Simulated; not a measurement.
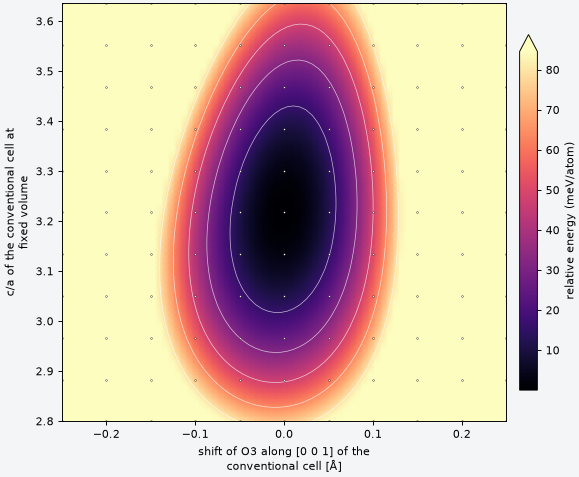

SnO2 (P6_3/mmc, No. 194; 6 atoms in the cell). The energy is mapped over a free internal coordinate and the cell. Coordinates scanned: (1) shift of O3 along [0 0 1] of the conventional cell, Cartesian (0 0 1), its symmetry partners moved as symmetry demands (measured in the relaxed cell); (2) c/a of the conventional cell at fixed volume. Nothing is relaxed (all other coordinates fixed). The grid has 11 × 11 points. Points are written as (first, second). All energies are given in meV/atom relative to the lowest grid point. Theory: DFT PBE+D3(BJ), scalar-relativistic, plane waves, PAW. Settings: cutoff 520 eV, k-mesh 12×12×4 in the order of the run's cell vectors, gaussian smearing 0.05 eV, no spin polarisation.

In the figure: a smooth colour map with a few white contour lines, dots at the grid points, one colour for all values above the top of the scale. Between grid points the surface is interpolated.

Q: Estimate the position of the minimum and the force constants in these coordinates.

A: The interpolated minimum is at the first coordinate ≈ 0.000 Å, the second coordinate ≈ 3.218. The curvatures there are about 55 eV/Å² and 4.6 eV, with a cross term of about −2.4 eV/Å (per cell of 6 atoms). Round the minimum the valley is somewhat tilted: raising the first coordinate shifts the best value of the second coordinate upwards (coupling k₁₂/√(k₁₁k₂₂) about −0.2).

Timing: the run behind this (6 atoms in its input) needed 6.6 min on one thread of AMD EPYC 9R45 (Zen 5). The command was `dft run input.yaml --threads 1 --pin off --max-ram 2048MiB --backend cpu --events-out ev --progress --plain --runs-dir out`. The host was shared with other jobs. The program was a development build.
